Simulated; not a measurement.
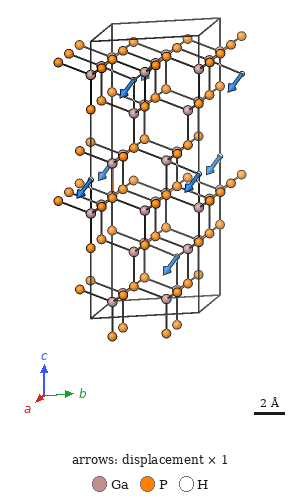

This is a relaxation of a defect cell of composition Ga8P8H. The starting structure is drawn; blue arrows show the displacements, at their true length.

A ball-and-stick model of the conventional cell (3 times the calculation's cell) (origin shifted), seen slightly off an axis. Lengths and directions refer to the drawn axes.

Case: H interstitial, charge +0, atoms relaxed.

Theory: DFT PBE, scalar-relativistic, plane waves, PAW.

Input file:
```yaml
crystal:
  lattice:
    - [0.0, 5.5051169748, -5.5051169748]
    - [5.5051169748, 5.5051169748, 0.0]
    - [5.5051169748, 0.0, -5.5051169748]
  atoms:
    - { symbol: Ga, position: [0.5, 0.5, 0.0] }
    - { symbol: Ga, position: [0.5, 0.0, 0.0] }
    - { symbol: Ga, position: [1.0, 0.5, 0.0] }
    - { symbol: Ga, position: [1.0, 0.0, 0.0] }
    - { symbol: Ga, position: [0.5, 0.5, 0.5] }
    - { symbol: Ga, position: [0.5, 0.0, 0.5] }
    - { symbol: Ga, position: [1.0, 0.5, 0.5] }
    - { symbol: Ga, position: [1.0, 0.0, 0.5] }
    - { symbol: P, position: [0.375, 0.375, 0.375] }
    - { symbol: P, position: [0.375, 0.875, 0.375] }
    - { symbol: P, position: [0.875, 0.375, 0.375] }
    - { symbol: P, position: [0.875, 0.875, 0.375] }
    - { symbol: P, position: [0.375, 0.375, 0.875] }
    - { symbol: P, position: [0.375, 0.875, 0.875] }
    - { symbol: P, position: [0.875, 0.375, 0.875] }
    - { symbol: P, position: [0.875, 0.875, 0.875] }
    - { symbol: H, position: [0.6368144425, 0.1218874721, 0.6213901368], spin: 1.0 }
basis:
  ecutwfc: 420
  xc_grid: 2
kpoints:
  mp_grid: { grid: [2, 2, 2], shift: [0.0, 0.0, 0.0] }
hamiltonian:
  xc: pbe
scf:
  occupations: { method: gaussian, width: 0.02 }
output:
  forces: true
  stress: false
  eigenvalues: true
  populations: true
  write_density: true
  write_potential: true
  elf: true
  volumetric_format: npy
magnetization:
  spin_polarized: true
relax:
  adjacent_minimum: "off"
  f_tol: 0.02
  max_steps: 60
```

Launched with:
```bash
dft run input.yaml --threads 4 --pin off --max-ram 8192MiB --backend cpu --events-out ev --progress --plain --runs-dir out
```

### Which element moves most?

Hydrogen: up to 1.86 Å, against 0.27 Å for gallium.

### What did the optimiser do to the structure, and how much energy did it gain?

After 29 accepted moves (30 points after the start) the energy has fallen by 0.452 eV per cell of the calculation. Largest force component: 0.15 eV/Å at the start, 0.0014 eV/Å at the end. The line search rejected the trial step at point 9 of the run, counted from 0. The forces were under the threshold at step 2 (counted from 0), but the run went on from there. The largest move is that of H17, 1.86 Å along [2 −2 −1]. Largest moves by element: H 1.86 Å, Ga 0.27 Å, P 0.23 Å. The cell doesn't change. Among the contacts that change: P16–H17 2.708 → 1.810 Å, P11–H17 2.705 → 1.816 Å, Ga5–H17 2.405 → 2.856 Å, Ga2–H17 2.408 → 2.853 Å. Among the angles between lasting bonds that change: P11–Ga8–P16 109.5° → 92.7°, P11–Ga3–P16 109.5° → 120.1°, P13–Ga3–P15 109.5° → 101.7°. The program noted that the starting moments weren't kept. The run may lie on a higher electronic state than the lowest, so the end point isn't shown to be the ground-state structure. Cost: 8.8 min on 4 threads of Arm Neoverse V1 (shared host), peak memory 1.8 GiB.

Limits of the set-up: the k-point mesh may be coarse for a cell with partly filled bands; the periodic images lie only 7.8 Å apart, so the values are limited by the cell's size.
